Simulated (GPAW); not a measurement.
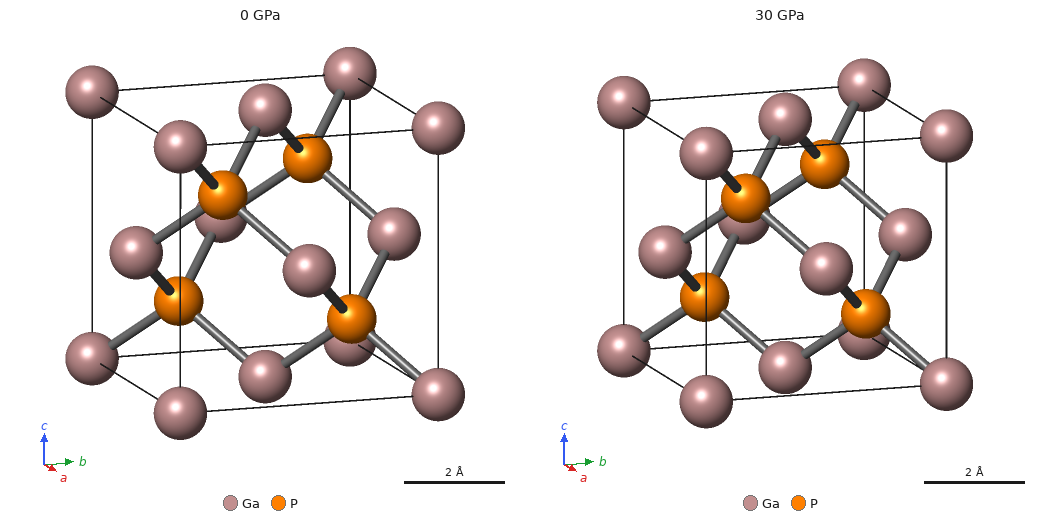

GaP, zinc blende type, space group F-43m (No. 216), relaxed (cell and atoms) under a series of hydrostatic pressures; the conventional cell is drawn at the lowest and the highest, to one scale (sticks follow a distance rule). The start was a structure as deposited in the Crystallography Open Database.

Alike in all runs: GPAW 26.7.0; functional PBEsol; potentials PAW data sets generated in the run's folder for this functional; cutoff 600 eV; k mesh 8 × 8 × 8 on the run's cell of 2 atoms; occupations fermi-dirac, width 0.05 eV; no spin polarisation; no spin-orbit coupling.

| pressure (GPa) | volume (Å³/atom) | a (Å) | gap (eV) |
| --- | --- | --- | --- |
| 0.0 | 20.582 | 5.481 | 1.56 |
| 2.0 | 20.143 | 5.442 | 1.52 |
| 5.1 | ? | ? | ? |
| 10.0 | 18.768 | 5.315 | 1.36 |
| 20.0 | 17.547 | 5.197 | 1.19 |
| 30.0 | 16.635 | 5.106 | 1.05 |

What equation of state do the given rows imply, and what volume does it predict for the missing row?

Answer. The fit gives V0 = 20.59 Å³/atom, B0 = 88 GPa and B0′ = 4.4, which puts the volume at 5.1 GPa at 19.55 Å³/atom. The run gave volume 19.545 Å³/atom; a 5.387 Å; gap 1.45 eV.

How does the gap move over the whole range?

Answer. It narrows from 1.56 to 1.05 eV.

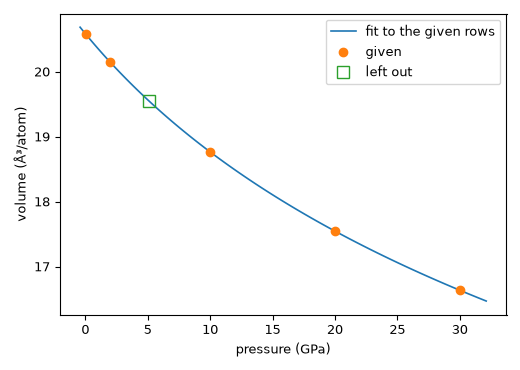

Volume against pressure, with the fit. The structure was kept in its own symmetry, so a change to another phase within this range wouldn't be seen. Gaps are the least found on the k-mesh, which can miss the band edges.

Caveat: the data sets keep Ga 3d, Li 1s and Be 1s frozen, and some such compounds lay over 1.5 % in volume off other programs; later steps reuse the first step's grids.

Run times: 6 timed runs behind this (PBEsol cell relaxation; inputs of 2 atoms) took 29 to 47 s of wall time each (median 36 s), on one thread of Arm Neoverse V1. The hosts were shared with other jobs.
